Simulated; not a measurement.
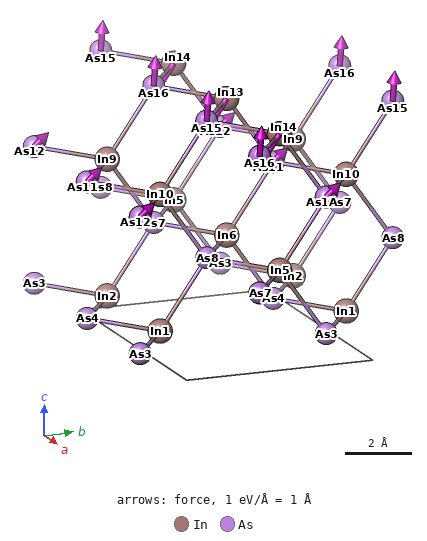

Starting geometry of a slab of composition InAs (cut from the F-43m phase) with the computed forces as purple arrows. The picture is a ball-and-stick view of the cell of the calculation, outlined in the plane, without the vacuum (origin shifted), seen slightly off an axis.

Case: clean slab, lower planes held. The slab is the (1 1 0) face of InAs. 8 atoms are held fixed.

All numbers below come from DFT PBE+D3(BJ), scalar-relativistic, plane waves, PAW. (plane-wave cutoff 420 eV; k-point mesh 2 × 3 × 1; occupations gaussian; smearing width 0.1 eV; no spin polarisation; dipole correction; atoms relaxed in a fixed cell; force threshold 0.03 eV/Å; at most 70 steps)

What follows when this structure is relaxed?

It isn't relaxed: the largest force vector, on In atoms, is 1.11 eV/Å. The atoms end up moving mostly along the starting forces (cosine between the two patterns 0.85). The largest moves, 0.54 Å, are those of In13 and In14. In13 goes at 41° to the normal (−c side). By element the largest moves are In 0.54 Å, As 0.33 Å. The cell stays as it was. Near-neighbour distances that change, for instance: As7–In9 2.647 → 2.731 Å, As11–In13 2.647 → 2.613 Å, In5–As12 2.647 → 2.678 Å, In10–As15 2.647 → 2.667 Å. Bond angles that change, for instance: In10–As15–In13 109.5° → 91.1°, As11–In13–As15 109.5° → 123.5°, In5–As12–In14 109.5° → 95.9°. The energy falls by 0.986 eV per cell of the calculation in 4 geometry steps. The largest force component left free by the constraints goes from 0.97 to 0.012 eV/Å. Cost: 32 s on 4 threads of AMD EPYC 9R45 96-Core Processor (Zen 5) (shared host), peak memory 2.6 GiB.
